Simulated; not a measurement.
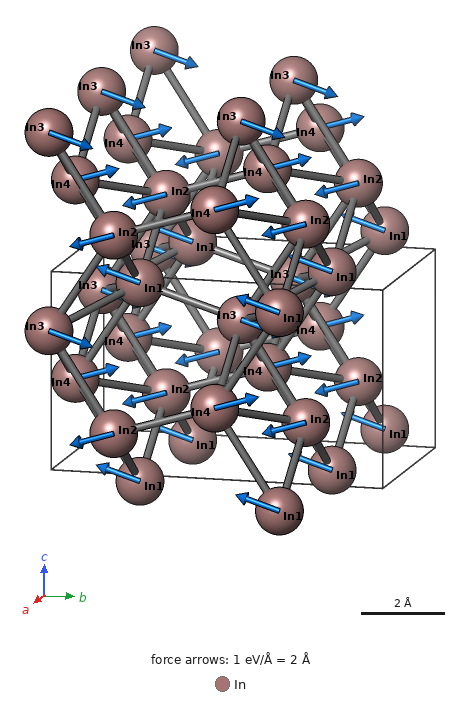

A changed version of a symmetric starting cell of In (made from another compound by putting In in place of Ga), with the computed forces as blue arrows. Besides, all lengths are scaled by −1.2 % (volume −3.6 %). The picture is a ball-and-stick view of the conventional cell (2 times the calculation's cell), repeated 2 × 1 × 2 with one cell outlined, seen slightly off an axis. Lengths and directions refer to the drawn axes.

Computed with DFT PBEsol, scalar-relativistic, plane waves, PAW. (plane-wave cutoff 420 eV; k-point mesh 10 × 10 × 10; occupations gaussian; smearing width 0.1 eV; no spin polarisation)

Describe the distortion and the response.

Answer. The atoms keep their fractional coordinates. No relaxation follows. The starting cell wasn't computed here and needn't be at equilibrium, so the pressure needn't be due to the change alone. Near-neighbour distances before and after: In–In 3.070 → 3.033 Å, In–In 3.005 → 2.969 Å, In–In 2.972 → 2.936 Å, In–In 2.677 → 2.644 Å. The space group stays Cmce (No. 64). The pressure is 7.2 GPa (not all of it need come from the change, since the unchanged cell can be under pressure at this level too). The principal stresses (compression positive) are 10.2 GPa along b and 5.7 GPa across it. The largest forces, 0.58 eV/Å, act on In1, In2, In3 and In4; on In2 it points along [0 −2 −1].

Run time: the PBEsol single point behind this (4 atoms in its input) took 29 s of wall time on one thread (processor not recorded). The program was a development build.
